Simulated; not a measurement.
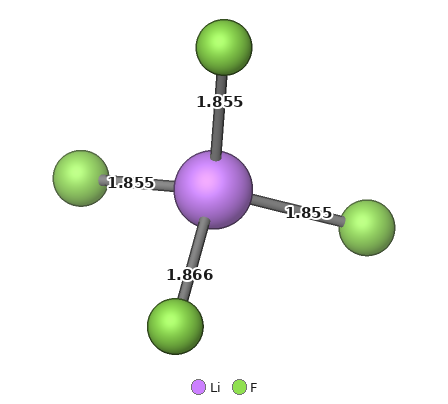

The surroundings of site Li1 (at 0.333, 0.667, 0.382) in LiF (P6_3mc), with bond lengths in Å.

Source of the atomic positions: the input geometry of an electronic-structure calculation (not necessarily at equilibrium).

```
CELL_PARAMETERS angstrom
3.08105 0.00000 0.00000
-1.54053 2.66827 0.00000
0.00000 0.00000 4.78523
ATOMIC_POSITIONS crystal
Li 0.33333 0.66667 0.38244
Li 0.66667 0.33333 0.88244
F 0.33333 0.66667 0.99256
F 0.66667 0.33333 0.49256
```

Bond valence s = exp((R0 − d)/b), R0 fitted to published crystal structures with b = 0.37 Å; R0 in Å: Li+–F 1.348.

Q: Calculate the bond-valence sum of Li1 from the bonds drawn.

A: 3 × 0.254 + 1 × 0.247 = 1.01 v.u., against a formal valence of 1: a close match.

Q: And over the whole structure?

A:
```csv
site,"x, y, z",formal valence,bond-valence sum,difference
Li1,"0.333, 0.667, 0.382",+1,1.05,0.05
F1,"0.333, 0.667, 0.993",−1,1.05,0.05
```

These sums include all anions within 5 Å. The global instability index (root mean square of the differences over all atoms) is 0.05 v.u.: little strain. The cell was not relaxed for this table, and a volume that is off by a few per cent shifts all sums together.

Run time: the HSE06 single point behind this (4 atoms in its input) took 8.8 s of wall time on 4 threads of Arm Neoverse N1, with a peak memory of 0.65 GiB. The command was `dft run input.yaml --threads 4 --pin off --max-ram 4608MiB --backend cpu --events-out ev --progress --plain --runs-dir out`. The host was shared, and the program was a development build.
